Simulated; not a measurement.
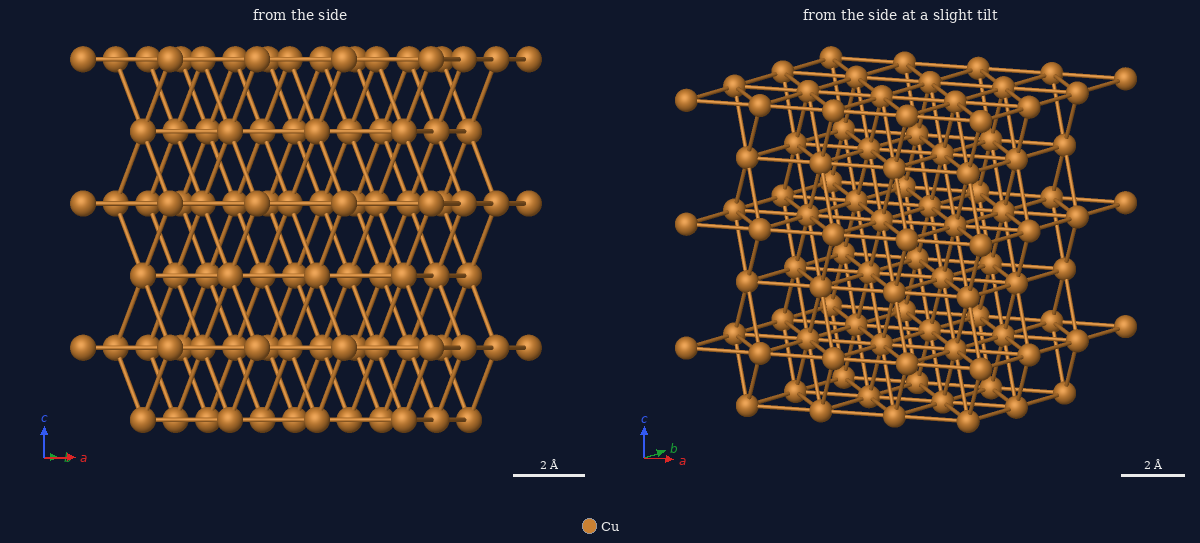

A ball-and-stick picture of a periodic slab, seen from the side and from the side at a slight tilt. The surface normal points up in side views; the vacuum is left out. 4×3 cells are drawn in the plane, with atoms at the edges repeated.

The cell holds 6 Cu.

Question: Give the thickness from the bottom atom to the top atom.

Answer: About 10 Å from the lowest to the highest atom.

Question: State the number of planes and their content from above.

Answer: Six planes: Cu / Cu / Cu / Cu / Cu / Cu.

The model was built from a structure listed in the Materials Project. The crystal was then opened or pressed together across a cut. A calculation with the program used it as input.

Time and hardware: the PBEsol single point behind this (6 atoms in its input) took 46 s (wall time) on 2 threads of Intel Xeon Platinum 8559C (Emerald Rapids), with a peak memory of 1.6 GiB. The host was shared, and the program was a development build.
